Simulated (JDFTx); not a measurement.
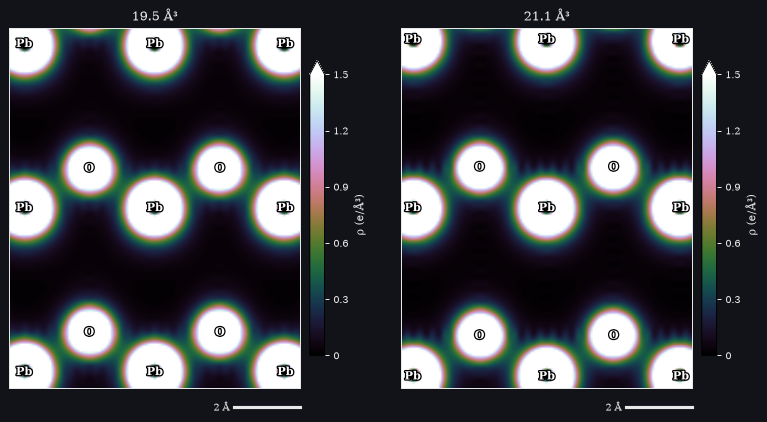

PbO. The valence pseudo-density of cells scaled evenly to different volumes (given per atom above each panel), on the (100) plane of each (indices in the axes of the cell below), at one length scale and on one colour scale.

The calculation used JDFTx 1.7.0 (patched build), Kohn-Sham DFT of a periodic cell, PBEsol, PseudoDojo-SR-PBEsol-0.4.1-standard.

The density is the valence pseudo-density of a pseudopotential calculation; it isn't the true density close to the nuclei.

The largest cell:

```
Pb O
1.0
     4.06826    0.00000    0.00000
     0.00000    4.06826    0.00000
     0.00000    0.00000    5.10826
Pb O
2 2
Cartesian
  2.0341 0.0000 3.8823
  0.0000 2.0341 1.2260
  2.0341 2.0341 0.0000
  0.0000 0.0000 0.0000
```

| volume (Å³/atom) | Pb–O contact in the plane (Å) | ρ at its midpoint (e/Å³) | pressure (GPa) | gap on the mesh (eV) | 
| --- | --- | --- | --- | --- |
| 19.54 | 2.314 | 0.466 | 1.4 | 1.32 | 
| 20.74 | 2.360 | ? | ? | ? | 
| 21.14 | 2.375 | 0.414 | −4.5 | 1.43 | 

Question: What values belong in the row with question marks?

Answer: Over the known rows ln ρ falls by 1.94 per Å of Pb–O distance (the line through the two), which gives 0.426 e/Å³ at 2.360 Å; the calculation gives 0.426 e/Å³. For the pressure, a straight line in volume between the neighbouring rows gives −3.0 GPa; the calculation gives −3.3. For the gap on the mesh, a straight line in volume between the neighbouring rows gives 1.40 eV; the calculation gives 1.41.

Timing: 3 timed runs behind this (PBEsol equation of state; inputs of 4 atoms) took 4.7 to 5.2 min of wall time each, on one thread of Arm Neoverse V2. Launch command: `jdftx -c 1 -i PbO.in -o PbO.out`. The hosts were shared with other jobs.
